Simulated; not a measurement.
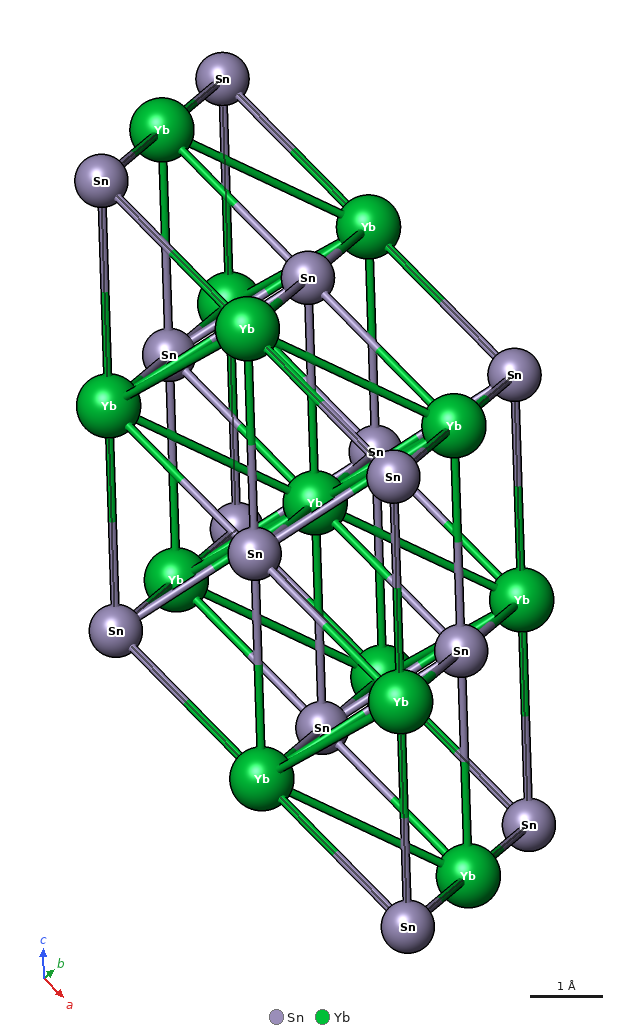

The crystal in a ball-and-stick representation, seen slightly off an axis. The wireframe shows the cell (the run's own, in a reduced setting).

```
CELL_PARAMETERS angstrom
5.00108 0.00000 4.43645
0.00000 -5.00108 -4.43645
0.00000 5.00108 -4.43645
ATOMIC_POSITIONS crystal
Sn 0.00000 0.00000 0.00000
Sn 0.00000 0.50000 0.50000
Sn 0.50000 0.50000 0.00000
Sn 0.50000 0.00000 0.50000
Yb 0.00000 0.50000 0.00000
Yb 0.00000 0.00000 0.50000
Yb 0.50000 0.00000 0.00000
Yb 0.50000 0.50000 0.50000
```

Level of theory and settings: unnamed code, DFT, PAW plane waves, PBE, wavefunction cutoff 420 eV, k-points about 0.28 Å⁻¹ apart, Fermi-Dirac smearing of 0.011 eV, collinear spins.

Predict the Bader charges.

Answer. Yb +1.15 e; Sn -1.15 e.

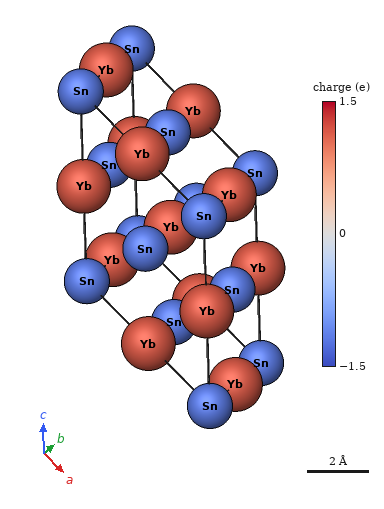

The atoms coloured by those charges.

Where the cell comes from: a structure as deposited in the Crystallography Open Database, scaled to 102.5 % of the listed volume. No relaxation was applied. It went into a calculation with the program.

The run behind this (8 atoms in its input) needed 88 s of wall time on one thread (processor not recorded). The program was a development build.
